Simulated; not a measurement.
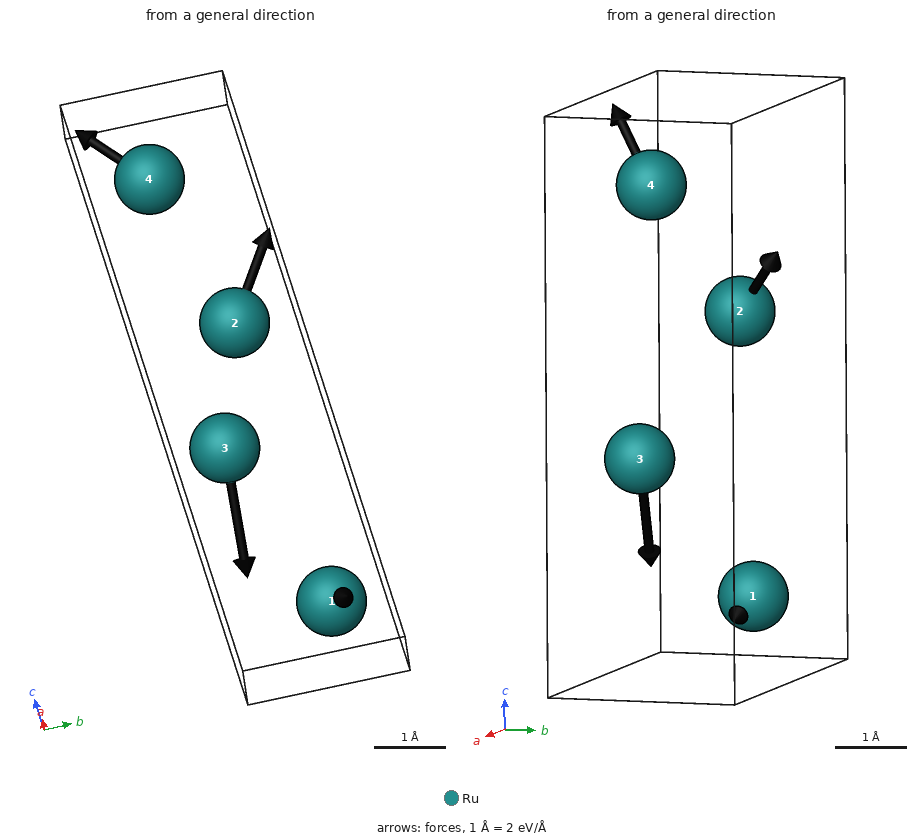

Figure: spheres-only view from two general directions. Lines trace the edges of the simulation cell. The arrows are the computed forces on the atoms.

System: Ru. The calculation: DFT PBE, scalar-relativistic, plane waves, PAW, with plane waves up to 420 eV, a 12×12×4 grid in reciprocal space, Gaussian smearing of 0.15 eV, no spin polarisation.

Is the structure at rest?

No. The atoms still feel forces of up to about 2.9 eV/Å, far above a usual threshold of 0.01 to 0.03 eV/Å.

Where is the maximum force, and how large is it?

Ru3, about 2.9 eV/Å.

It derives from a structure as deposited in the Crystallography Open Database. The cell was then strained or its atoms displaced on purpose. It went into a calculation with the program.

Time and hardware: the PBE single point behind this (4 atoms in its input) took 24 s (wall time) on 2 threads of Arm Neoverse V1, with a peak memory of 0.66 GiB. The host was shared with other jobs. The program was a development build.
